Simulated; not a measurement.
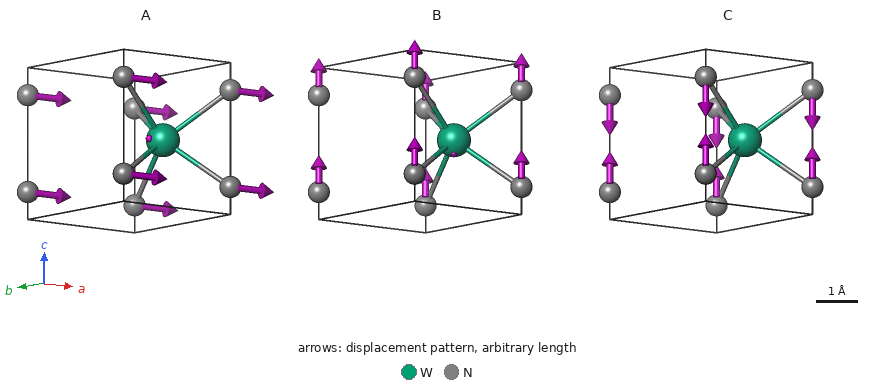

Three optical modes of a crystal of WN2 at the zone centre, in no order (one member of each degenerate set). Displacements are drawn as purple arrows; their common scale and sign are arbitrary. A ball-and-stick model of the cell of the calculation, seen from a free direction.

Theory: DFT PBEsol, scalar-relativistic, plane waves, PAW. Set-up: plane-wave cutoff 420 eV; k-point mesh 12 × 12 × 8; occupations gaussian; smearing width 0.05 eV; no spin polarisation.

Frequencies are those without the non-analytic (LO–TO) term.

### Order them from the lowest to the highest frequency (imaginary ones first).

A (563 cm⁻¹), B (748 cm⁻¹), C (1091 cm⁻¹). A, E′: The N sublattice moves against the W sublattice, along a; the kinetic energy is shared as N 87 %, W 13 %. B, A₂″: The N sublattice moves against the W sublattice, along c; the kinetic energy is shared as N 87 %, W 13 %. C, A₁′: The W atoms stay at rest; all motion is along c; atoms of one kind move against one another, with no net shift of their sublattice; of the bonds it mainly stretches N–N.

The PBEsol phonon run behind this took 31 s of wall time on 2 threads of Arm Neoverse V1, with a peak memory of 0.48 GiB. Launch command: `dft run input.yaml --threads 2 --pin off --max-ram 5120MiB --backend cpu --events-out ev --progress --plain --runs-dir out`. The host was shared, and the program was a development build.
